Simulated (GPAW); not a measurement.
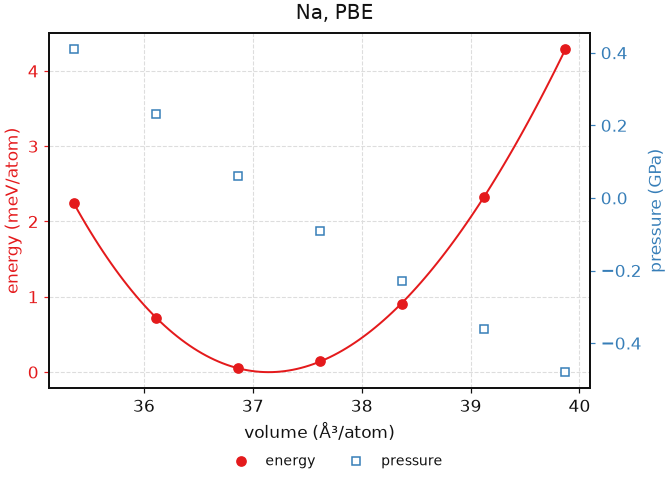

The picture above shows the energy and pressure against volume for Na, space group I4/mmm (No. 139).

Cell as given: a = 3.753 Å, b = 3.753 Å, c = 3.753 Å, α = 119.59°, β = 119.59°, γ = 90.72°; 1 atom.

Calculation (GPAW 26.7.0): PAW DFT in plane waves, on a grid or in atomic orbitals, no spin polarisation; energies at scaled volumes of the given cell, shape and fractions fixed, counted from the fit's minimum, third-order Birch-Murnaghan fit. Level: PBE.

```tsv
setting	value
k mesh	10×10×10
occupations	Fermi–Dirac
smearing width	0.05 eV
potentials	GPAW PAW data sets (gpaw data 1.2.1)
wave cutoff	800 eV
program settings	basis pw
```

Give the values behind the plot as a table.

| volume (Å³/atom) | energy (meV/atom) | pressure (GPa) |
| --- | --- | --- |
| 35.36 | 2.24 | 0.41 |
| 36.11 | 0.72 | 0.23 |
| 36.86 | 0.05 | 0.06 |
| 37.61 | 0.14 | −0.09 |
| 38.37 | 0.91 | −0.23 |
| 39.12 | 2.32 | −0.36 |
| 39.87 | 4.29 | −0.48 |

Note: shape and atomic fractions are frozen while scaling, which makes layered, chain and framework solids too stiff.

Run time: the PBE equation of state behind this needed 2.7 min of wall time on one thread of Arm Neoverse V1. The host was shared with other jobs, which can slow a run.
